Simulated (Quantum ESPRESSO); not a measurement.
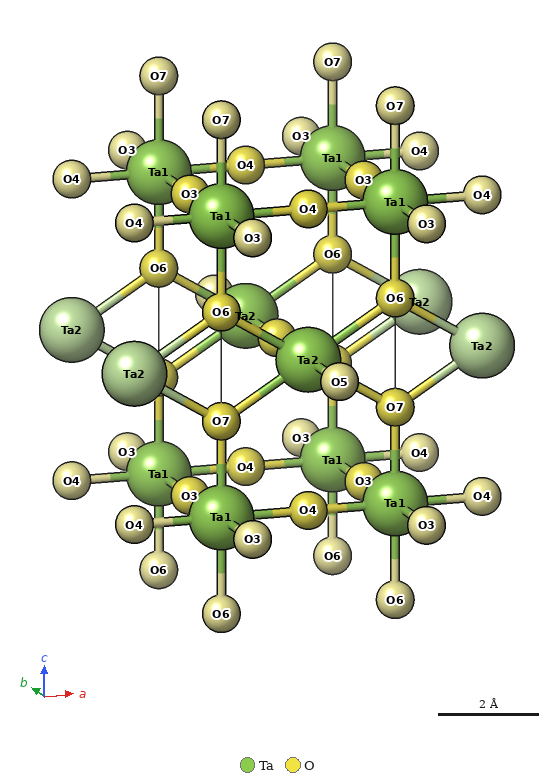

The input geometry (ball-and-stick view of the cell of the calculation, seen slightly off an axis; neighbours outside the cell are drawn fainter; atoms are numbered from 1 in the order of the input).

**Electronic-structure run of Ta2O5 (part 1 of 3)**

System: Ta2O5 (Pmmm, 7 atoms in the cell).
Method: Kohn-Sham DFT of a periodic cell, LDA, GBRV 1.5 LDA, no spin polarisation (Quantum ESPRESSO 7.5).

The structure derives from an entry of the Crystallography Open Database.

Output
```
This program is part of the open-source Quantum ESPRESSO suite
     for quantum simulation of materials; please cite
         "P. Giannozzi et al., J. Phys.:Condens. Matter 21 395502 (2009);
         "P. Giannozzi et al., J. Phys.:Condens. Matter 29 465901 (2017);
         "P. Giannozzi et al., J. Chem. Phys. 152 154105 (2020);
          URL
     in publications or presentations arising from this work. More details at

     Message from routine setup:
     using ibrav=0 with symmetry is DISCOURAGED, use correct ibrav instead

     K-points division:     npool     =       2
     Subspace diagonalization in iterative solution of the eigenvalue problem:
     a serial algorithm will be used

     G-vector sticks info
     --------------------
     sticks:   dense  smooth     PW     G-vecs:    dense   smooth      PW
     Sum        1819     915    259                96277    34029    5293

     Using Slab Decomposition

     bravais-lattice index     =            0
     lattice parameter (alat)  =       8.0000  a.u.
     unit-cell volume          =     601.1758 (a.u.)^3
     number of atoms/cell      =            7
     number of atomic types    =            2
     number of electrons       =        56.00
     number of Kohn-Sham states=           38
     kinetic-energy cutoff     =      56.0000  Ry
     charge density cutoff     =     448.0000  Ry
     scf convergence threshold =      1.4E-09
     mixing beta               =       0.5000
     number of iterations used =            8  plain     mixing
     Exchange-correlation= SLA  PZ   NOGX NOGC
                           (   1   1   0   0   0   0   0)

     celldm(1)=   8.000000  celldm(2)=   0.000000  celldm(3)=   0.000000
     celldm(4)=   0.000000  celldm(5)=   0.000000  celldm(6)=   0.000000

     crystal axes: (cart. coord. in units of alat)
               a(1) = (   0.868565   0.000000   0.000000 )
               a(2) = (   0.000000   0.920533   0.000000 )
               a(3) = (   0.000000   0.000000   1.468553 )

     reciprocal axes: (cart. coord. in units 2 pi/alat)
               b(1) = (  1.151324  0.000000  0.000000 )
               b(2) = (  0.000000  1.086327  0.000000 )
               b(3) = (  0.000000  0.000000  0.680942 )

     PseudoPot. # 1 for Ta read from file:
     ta_lda_v1.uspp.F.UPF
     Pseudo is Ultrasoft + core correction, Zval = 13.0
     Generated by new atomic code, or converted to UPF format
     Using radial grid of  921 points,  7 beta functions with:
                l(1) =   0
                l(2) =   0
                l(3) =   1
                l(4) =   1
                l(5) =   2
                l(6) =   2
                l(7) =   3
     Q(r) pseudized with  6 coefficients,  rinner =    1.300   1.300   1.300
                                                       1.300   1.300   1.300
                                                       1.300

     PseudoPot. # 2 for O  read from file:
     o_lda_v1.2.uspp.F.UPF
     Pseudo is Ultrasoft + core correction, Zval =  6.0
     Generated by new atomic code, or converted to UPF format
     Using radial grid of  737 points,  5 beta functions with:
                l(1) =   0
                l(2) =   0
                l(3) =   1
                l(4) =   1
                l(5) =   2
     Q(r) pseudized with  8 coefficients,  rinner =    0.900   0.900   0.900
                                                       0.900   0.900

     atomic species   valence    mass     pseudopotential
     Ta               13.00   180.94790     Ta( 1.00)
     O                 6.00    15.99900     O ( 1.00)

      8 Sym. Ops., with inversion, found

   Cartesian axes

     site n.     atom                  positions (alat units)
         1        Ta     tau(   1) = (   0.0000000   0.0000000   0.0000000  )
         2        Ta     tau(   2) = (   0.4342827   0.0000000   0.7342767  )
         3        O      tau(   3) = (   0.0000000   0.4602664   0.0000000  )
         4        O      tau(   4) = (   0.4342827   0.0000000   0.0000000  )
         5        O      tau(   5) = (   0.4342827   0.4602664   0.7342767  )
         6        O      tau(   6) = (   0.0000000   0.0000000   1.0000849  )
         7        O      tau(   7) = (   0.0000000   0.0000000   0.4684685  )

     number of k points=    48  Fermi-Dirac smearing, width (Ry)=  0.0037
                       cart. coord. in units 2pi/alat
        k(    1) = (   0.0000000   0.0000000   0.0000000), wk =   0.0081633
        k(    2) = (   0.0000000   0.0000000   0.1361884), wk =   0.0163265
        k(    3) = (   0.0000000   0.0000000   0.2723769), wk =   0.0163265
        k(    4) = (   0.0000000   0.1551896   0.0000000), wk =   0.0163265
        k(    5) = (   0.0000000   0.1551896   0.1361884), wk =   0.0326531
        k(    6) = (   0.0000000   0.1551896   0.2723769), wk =   0.0326531
        k(    7) = (   0.0000000   0.3103792   0.0000000), wk =   0.0163265
        k(    8) = (   0.0000000   0.3103792   0.1361884), wk =   0.0326531
        k(    9) = (   0.0000000   0.3103792   0.2723769), wk =   0.0326531
        k(   10) = (   0.0000000   0.4655689   0.0000000), wk =   0.0163265
        k(   11) = (   0.0000000   0.4655689   0.1361884), wk =   0.0326531
        k(   12) = (   0.0000000   0.4655689   0.2723769), wk =   0.0326531
        k(   13) = (   0.1644748   0.0000000   0.0000000), wk =   0.0163265
        k(   14) = (   0.1644748   0.0000000   0.1361884), wk =   0.0326531
        k(   15) = (   0.1644748   0.0000000   0.2723769), wk =   0.0326531
        k(   16) = (   0.1644748   0.1551896   0.0000000), wk =   0.0326531
        k(   17) = (   0.1644748   0.1551896   0.1361884), wk =   0.0653061
        k(   18) = (   0.1644748   0.1551896   0.2723769), wk =   0.0653061
        k(   19) = (   0.1644748   0.3103792   0.0000000), wk =   0.0326531
        k(   20) = (   0.1644748   0.3103792   0.1361884), wk =   0.0653061
        k(   21) = (   0.1644748   0.3103792   0.2723769), wk =   0.0653061
        k(   22) = (   0.1644748   0.4655689   0.0000000), wk =   0.0326531
        k(   23) = (   0.1644748   0.4655689   0.1361884), wk =   0.0653061
        k(   24) = (   0.1644748   0.4655689   0.2723769), wk =   0.0653061
        k(   25) = (   0.3289497   0.0000000   0.0000000), wk =   0.0163265
        k(   26) = (   0.3289497   0.0000000   0.1361884), wk =   0.0326531
        k(   27) = (   0.3289497   0.0000000   0.2723769), wk =   0.0326531
        k(   28) = (   0.3289497   0.1551896   0.0000000), wk =   0.0326531
        k(   29) = (   0.3289497   0.1551896   0.1361884), wk =   0.0653061
        k(   30) = (   0.3289497   0.1551896   0.2723769), wk =   0.0653061
        k(   31) = (   0.3289497   0.3103792   0.0000000), wk =   0.0326531
        k(   32) = (   0.3289497   0.3103792   0.1361884), wk =   0.0653061
        k(   33) = (   0.3289497   0.3103792   0.2723769), wk =   0.0653061
        k(   34) = (   0.3289497   0.4655689   0.0000000), wk =   0.0326531
        k(   35) = (   0.3289497   0.4655689   0.1361884), wk =   0.0653061
        k(   36) = (   0.3289497   0.4655689   0.2723769), wk =   0.0653061
        k(   37) = (   0.4934245   0.0000000   0.0000000), wk =   0.0163265
        k(   38) = (   0.4934245   0.0000000   0.1361884), wk =   0.0326531
        k(   39) = (   0.4934245   0.0000000   0.2723769), wk =   0.0326531
        k(   40) = (   0.4934245   0.1551896   0.0000000), wk =   0.0326531
        k(   41) = (   0.4934245   0.1551896   0.1361884), wk =   0.0653061
        k(   42) = (   0.4934245   0.1551896   0.2723769), wk =   0.0653061
        k(   43) = (   0.4934245   0.3103792   0.0000000), wk =   0.0326531
        k(   44) = (   0.4934245   0.3103792   0.1361884), wk =   0.0653061
        k(   45) = (   0.4934245   0.3103792   0.2723769), wk =   0.0653061
        k(   46) = (   0.4934245   0.4655689   0.0000000), wk =   0.0326531
        k(   47) = (   0.4934245   0.4655689   0.1361884), wk =   0.0653061
        k(   48) = (   0.4934245   0.4655689   0.2723769), wk =   0.0653061

     Dense  grid:    96277 G-vectors     FFT dimensions: (  48,  50,  80)

     Smooth grid:    34029 G-vectors     FFT dimensions: (  36,  36,  60)

     Initial potential from superposition of free atoms

     starting charge      55.9982, renormalised to      56.0000

     negative rho (up, down):  1.868E-01 0.000E+00
     Starting wfcs are   46 randomized atomic wfcs

     Self-consistent Calculation

     iteration #  1     ecut=    56.00 Ry     beta= 0.50
     Davidson diagonalization with overlap
     ethr =  1.00E-02,  avg # of iterations =  2.1

     negative rho (up, down):  1.911E-01 0.000E+00

     total energy              =    -444.69137217 Ry
     estimated scf accuracy    <       3.09862271 Ry

     iteration #  2     ecut=    56.00 Ry     beta= 0.50
     Davidson diagonalization with overlap
     ethr =  5.53E-03,  avg # of iterations =  2.6

     negative rho (up, down):  1.929E-01 0.000E+00

     total energy              =    -444.26253059 Ry
     estimated scf accuracy    <       6.92098559 Ry

     iteration #  3     ecut=    56.00 Ry     beta= 0.50
     Davidson diagonalization with overlap
     ethr =  5.53E-03,  avg # of iterations =  2.0

     negative rho (up, down):  1.938E-01 0.000E+00

     total energy              =    -445.88704876 Ry
     estimated scf accuracy    <       0.82462965 Ry

     iteration #  4     ecut=    56.00 Ry     beta= 0.50
     Davidson diagonalization with overlap
     ethr =  1.47E-03,  avg # of iterations =  1.3

     negative rho (up, down):  1.949E-01 0.000E+00

     total energy              =    -445.87388767 Ry
     estimated scf accuracy    <       0.28682214 Ry

     iteration #  5     ecut=    56.00 Ry     beta= 0.50
     Davidson diagonalization with overlap
     ethr =  5.12E-04,  avg # of iterations =  1.4

     negative rho (up, down):  1.962E-01 0.000E+00

     total energy              =    -445.84426445 Ry
     estimated scf accuracy    <       0.11551277 Ry

     iteration #  6     ecut=    56.00 Ry     beta= 0.50
     Davidson diagonalization with overlap
     ethr =  2.06E-04,  avg # of iterations =  2.9

     negative rho (up, down):  1.971E-01 0.000E+00

     total energy              =    -445.84469026 Ry
     estimated scf accuracy    <       0.01829392 Ry

     iteration #  7     ecut=    56.00 Ry     beta= 0.50
     Davidson diagonalization with overlap
     ethr =  3.27E-05,  avg # of iterations =  5.3

     negative rho (up, down):  1.972E-01 0.000E+00

     total energy              =    -445.84765160 Ry
     estimated scf accuracy    <       0.00052461 Ry

     iteration #  8     ecut=    56.00 Ry     beta= 0.50
     Davidson diagonalization with overlap
     ethr =  9.37E-07,  avg # of iterations =  4.7

     negative rho (up, down):  1.973E-01 0.000E+00

     total energy              =    -445.84776293 Ry
     estimated scf accuracy    <       0.00014919 Ry

     iteration #  9     ecut=    56.00 Ry     beta= 0.50
     Davidson diagonalization with overlap
     ethr =  2.66E-07,  avg # of iterations =  2.0

     negative rho (up, down):  1.973E-01 0.000E+00

     total energy              =    -445.84777411 Ry
     estimated scf accuracy    <       0.00002190 Ry

     iteration # 10     ecut=    56.00 Ry     beta= 0.50
     Davidson diagonalization with overlap
     ethr =  3.91E-08,  avg # of iterations =  2.0

     negative rho (up, down):  1.973E-01 0.000E+00

     total energy              =    -445.84777882 Ry
     estimated scf accuracy    <       0.00000160 Ry

     iteration # 11     ecut=    56.00 Ry     beta= 0.50
     Davidson diagonalization with overlap
     ethr =  2.86E-09,  avg # of iterations =  2.6

     negative rho (up, down):  1.973E-01 0.000E+00

     total energy              =    -445.84777904 Ry
     estimated scf accuracy    <       0.00000044 Ry

     iteration # 12     ecut=    56.00 Ry     beta= 0.50
     Davidson diagonalization with overlap
     ethr =  7.81E-10,  avg # of iterations =  2.0

     negative rho (up, down):  1.973E-01 0.000E+00

     total energy              =    -445.84777909 Ry
     estimated scf accuracy    <       0.00000005 Ry

     iteration # 13     ecut=    56.00 Ry     beta= 0.50
     Davidson diagonalization with overlap
     ethr =  9.47E-11,  avg # of iterations =  2.1

     negative rho (up, down):  1.973E-01 0.000E+00

     total energy              =    -445.84777910 Ry
     estimated scf accuracy    <       0.00000002 Ry

     iteration # 14     ecut=    56.00 Ry     beta= 0.50
     Davidson diagonalization with overlap
     ethr =  3.84E-11,  avg # of iterations =  1.6

     negative rho (up, down):  1.973E-01 0.000E+00

     End of self-consistent calculation

          k = 0.0000 0.0000 0.0000 (  4263 PWs)   bands (ev):

   -61.2449 -58.6199 -27.7975 -27.5320 -27.4360 -25.5472 -25.4481 -25.1103
   -10.3246  -9.6996  -9.4838  -8.0681  -7.8272   1.4507   2.5892   4.7422
     4.9034   4.9063   5.2798   5.9109   5.9847   6.4187   6.5850   6.8806
     7.2360   7.9032   7.9708   8.1607   9.0625   9.5336   9.9263  10.9133
    11.0966  12.4291  13.8366  14.6381  15.4320  16.7085

          k = 0.0000 0.0000 0.1362 (  4242 PWs)   bands (ev):

   -61.2449 -58.6199 -27.7966 -27.5319 -27.4359 -25.5473 -25.4499 -25.1103
   -10.2197  -9.7183  -9.4495  -8.2738  -7.8144   1.8337   2.6641   4.6268
     4.8391   4.9060   5.3330   5.7789   6.0296   6.4018   6.5571   6.8082
     6.8320   7.6727   7.9605   8.1593   9.3860   9.5397  10.0259  11.0864
    11.1741  12.2954  14.1810  14.7249  15.2377  16.5269

          k = 0.0000 0.0000 0.2724 (  4260 PWs)   bands (ev):

   -61.2449 -58.6199 -27.7951 -27.5319 -27.4358 -25.5475 -25.4530 -25.1103
    -9.9901  -9.7873  -9.3353  -8.6663  -7.8079   2.6445   2.8072   4.4143
     4.7576   4.9252   5.3902   5.5717   5.7861   6.1117   6.3740   6.5047
     6.7732   7.5328   7.9454   8.1569   9.5498   9.9009  10.2079  11.0697
    11.6273  12.0584  14.5270  14.8778  15.0806  15.8370

          k = 0.0000 0.1552 0.0000 (  4275 PWs)   bands (ev):

   -61.2448 -58.6199 -27.7967 -27.5504 -27.4352 -25.5463 -25.4471 -25.1310
   -10.2708  -9.6564  -9.3317  -8.0629  -7.6034   1.4575   2.5962   4.3162
     4.3452   4.7437   5.3020   5.5140   6.0210   6.1024   6.3285   6.8196
     7.1227   7.3034   7.7370   7.7793   9.1282  10.1988  10.4758  10.9238
    11.7882  12.7892  14.0421  15.4385  15.4432  17.6542

          k = 0.0000 0.1552 0.1362 (  4260 PWs)   bands (ev):

   -61.2448 -58.6199 -27.7957 -27.5504 -27.4351 -25.5464 -25.4490 -25.1310
   -10.1591  -9.6658  -9.3130  -8.2635  -7.5961   1.8419   2.6714   4.2661
     4.4491   4.6335   5.1758   5.4793   5.9060   5.9909   6.5019   6.7838
     6.8476   7.1340   7.6257   7.7342   9.4418  10.1971  10.5099  11.1861
    11.7805  12.6557  14.4321  15.2432  15.4809  16.9147

          k = 0.0000 0.1552 0.2724 (  4237 PWs)   bands (ev):

   -61.2448 -58.6199 -27.7942 -27.5504 -27.4350 -25.5466 -25.4520 -25.1310
    -9.9058  -9.7206  -9.2363  -8.6556  -7.5908   2.6579   2.8149   4.2355
     4.4264   4.6282   4.9551   5.3761   5.6927   5.8247   5.9494   6.6723
     6.7394   7.1474   7.5838   7.7300   9.9501  10.1987  10.5779  11.6395
    11.7679  12.4344  14.8817  15.0379  15.4947  16.1947

          k = 0.0000 0.3104 0.0000 (  4250 PWs)   bands (ev):

   -61.2448 -58.6198 -27.7947 -27.5916 -27.4333 -25.5443 -25.4449 -25.1769
   -10.1920  -9.6201  -8.8355  -8.0510  -7.0392   1.4726   2.6121   2.7703
     3.5822   4.5121   4.7367   5.3251   5.3953   5.6168   5.8343   6.3978
     6.6198   7.2330   7.4461   7.8718   9.2262  10.9477  11.4344  11.5333
    13.0679  13.7050  14.4285  15.4539  16.5646  17.6821

          k = 0.0000 0.3104 0.1362 (  4250 PWs)   bands (ev):

   -61.2448 -58.6198 -27.7938 -27.5915 -27.4332 -25.5444 -25.4467 -25.1770
   -10.0761  -9.6159  -8.8341  -8.2471  -7.0376   1.8607   2.6878   2.7657
     3.6675   4.5068   4.6511   5.0971   5.2389   5.3366   6.2607   6.4746
     6.6004   6.8682   7.2195   7.7765   9.5318  11.1852  11.4529  11.5305
    13.0624  13.5773  14.8346  15.2559  16.5682  17.2771

          k = 0.0000 0.3104 0.2724 (  4257 PWs)   bands (ev):

   -61.2448 -58.6198 -27.7923 -27.5915 -27.4331 -25.5446 -25.4498 -25.1770
    -9.8331  -9.5968  -8.8233  -8.6338  -7.0363   2.6863   2.7628   2.8324
     3.8678   4.4660   4.4702   4.7008   5.0327   5.2694   5.7451   6.3667
     6.5742   6.8750   7.2026   7.5996  10.0259  11.3928  11.5255  11.6942
    13.0529  13.3866  14.8901  15.5087  16.1411  17.1072

          k = 0.0000 0.4656 0.0000 (  4252 PWs)   bands (ev):

   -61.2447 -58.6197 -27.7932 -27.6241 -27.4318 -25.5427 -25.4431 -25.2133
   -10.1509  -9.6050  -8.3272  -8.0414  -6.5049   1.4790   1.5143   2.6249
     3.1663   3.3792   4.6912   5.0655   5.2707   5.3470   5.5367   6.2397
     6.3445   7.0926   7.4659   8.0224   9.2910  10.9671  12.3569  12.4100
    14.0254  14.5547  14.7496  15.4670  16.8473  17.8101

          k = 0.0000 0.4656 0.1362 (  4275 PWs)   bands (ev):

   -61.2447 -58.6197 -27.7922 -27.6241 -27.4317 -25.5428 -25.4450 -25.2133
   -10.0353  -9.5969  -8.3290  -8.2362  -6.5058   1.5092   1.8759   2.7012
     3.2504   3.3871   4.6740   4.7092   4.9356   5.2285   6.0251   6.3371
     6.3569   6.8598   7.0703   7.9029   9.5919  11.2197  12.3580  12.4132
    14.0210  14.4403  15.1591  15.2657  16.9530  17.3710

          k = 0.0000 0.4656 0.2724 (  4279 PWs)   bands (ev):

   -61.2447 -58.6197 -27.7907 -27.6241 -27.4316 -25.5430 -25.4480 -25.2133
    -9.8046  -9.5504  -8.6303  -8.3241  -6.5074   1.5088   2.7217   2.8469
     3.3511   3.5260   4.1661   4.5566   4.7975   5.0258   5.7583   6.1632
     6.3254   6.8789   7.0419   7.5861  10.0751  11.6626  12.3609  12.4191
    14.0138  14.2687  14.8948  15.8393  16.5515  17.3183

          k = 0.1645 0.0000 0.0000 (  4265 PWs)   bands (ev):

   -61.2445 -58.6198 -27.7937 -27.5310 -27.4586 -25.5935 -25.4465 -25.1080
   -10.1714  -9.5339  -9.3180  -8.1483  -7.8166   1.5936   2.6358   4.3033
     4.8652   5.0767   5.3725   5.7773   5.8065   5.8643   6.2353   6.2771
     6.9978   7.8089   7.8701   7.8776   9.3263   9.7721   9.9118  11.6670
    11.8898  12.4207  13.9885  14.7661  14.8107  16.8503

          k = 0.1645 0.0000 0.1362 (  4265 PWs)   bands (ev):

   -61.2445 -58.6198 -27.7930 -27.5310 -27.4588 -25.5935 -25.4477 -25.1080
   -10.0732  -9.5266  -9.3081  -8.3373  -7.8071   1.9697   2.7254   4.0208
     4.8000   5.2046   5.3594   5.7604   5.8158   5.8761   6.2453   6.2531
     6.6987   7.6812   7.8052   7.8760   9.5492   9.7522   9.9538  11.7547
    11.8832  12.3431  14.2752  14.4593  15.0448  16.7482

          k = 0.1645 0.0000 0.2724 (  4252 PWs)   bands (ev):

   -61.2445 -58.6198 -27.7918 -27.5309 -27.4590 -25.5935 -25.4496 -25.1080
    -9.8812  -9.5055  -9.2550  -8.7091  -7.8008   2.7964   2.9564   3.5731
     4.7117   5.1419   5.3502   5.6064   5.7724   5.8124   5.9830   6.2879
     6.5112   7.5329   7.8001   7.8821   9.7083   9.9112  10.0319  11.8786
    11.9943  12.2106  13.9753  14.5848  15.5688  16.2089

          k = 0.1645 0.1552 0.0000 (  4248 PWs)   bands (ev):

   -61.2445 -58.6197 -27.7929 -27.5494 -27.4578 -25.5925 -25.4455 -25.1286
   -10.1077  -9.3790  -9.2857  -8.1432  -7.5935   1.6005   2.6468   4.2841
     4.3498   4.4780   5.2300   5.3392   5.5662   5.8216   6.0538   6.3884
     6.8644   7.0883   7.7725   7.8487   9.3541  10.3367  10.4319  11.6742
    12.3493  12.7852  14.2699  14.7753  15.5513  17.7511

          k = 0.1645 0.1552 0.1362 (  4252 PWs)   bands (ev):
```

The LDA band structure behind this (7 atoms in its input) took 2.8 min of wall time on 2 MPI ranks of Arm Neoverse V2. The host was shared, so the time is rough.
